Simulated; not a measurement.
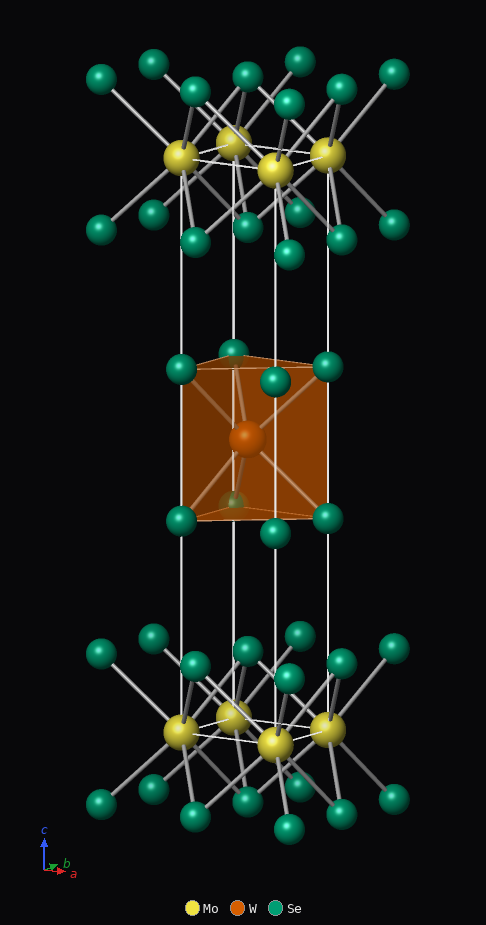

Polyhedral model, viewed slightly off an axis. The conventional unit cell is outlined; an atom on or near a face, edge or corner is repeated at each equivalent position. Some neighbours outside the box are added. Cell: a = 3.28 Å, b = 3.28 Å, c = 12.76 Å, α = 90.00°, β = 90.00°, γ = 120.00°.

Provenance: a structure listed in the Materials Project. Earlier steps of the study may have refined or changed the cell and positions. It went into a calculation with the program.

**Give a description of the structure.**

It has the composition MoWSe$_{4}$. Its lattice is primitive hexagonal, its space group P-6m2 (No. 187). It has 6 atoms to the cell (1 Mo, 1 W, 4 Se). The polyhedra are WSe6 trigonal prisms; they share edges. The Mo atoms are each bonded to six Se in a trigonal prismatic arrangement at about 2.5 Å. Each W has six Se in a trigonal prismatic arrangement at about 2.5 Å. Se takes two kinds of site: 2g with three W in a trigonal pyramidal arrangement at about 2.5 Å; 2h with three Mo in a trigonal pyramidal arrangement at about 2.5 Å. Some metal-metal contacts may not be counted. The contacts within bonding distance build MoSe2 and WSe2 layers parallel to (001).

Setup: DFT PBE+D3(BJ), scalar-relativistic, plane waves, PAW; a cutoff energy of 420 eV, k-point mesh 9×9×2, Gaussian smearing of 0.02 eV, no spin polarisation.

**Classify it as metallic or gapped, with the value.**

A semiconductor at this level, with a gap of 0.80 eV, indirect.

**What are the atomic charges by Bader's partition?**

Mo +0.96 e; W +1.07 e; Se -0.53 to -0.48 e.

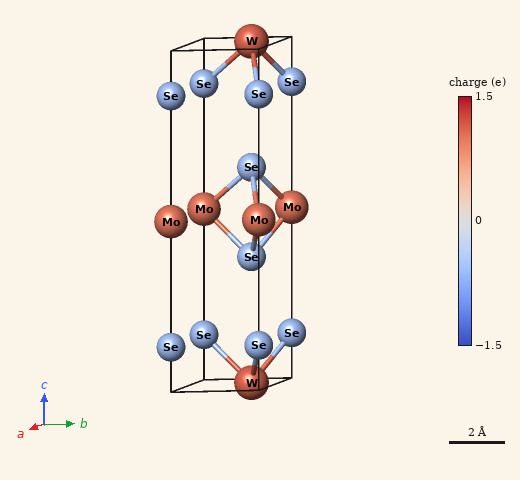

The atoms coloured by those charges. The run's cell of 6 atoms is drawn, so axes and origin can differ from the first picture.

**Can this geometry be taken as optimised?**

Yes. All forces vanish to within 0.01 eV/Å. The pressure is 0.0 GPa, close to zero.

Timing: the PBE+D3(BJ) single point behind this (6 atoms in its input) needed 3.8 min of wall time on one thread (processor not recorded). The program was a development build.
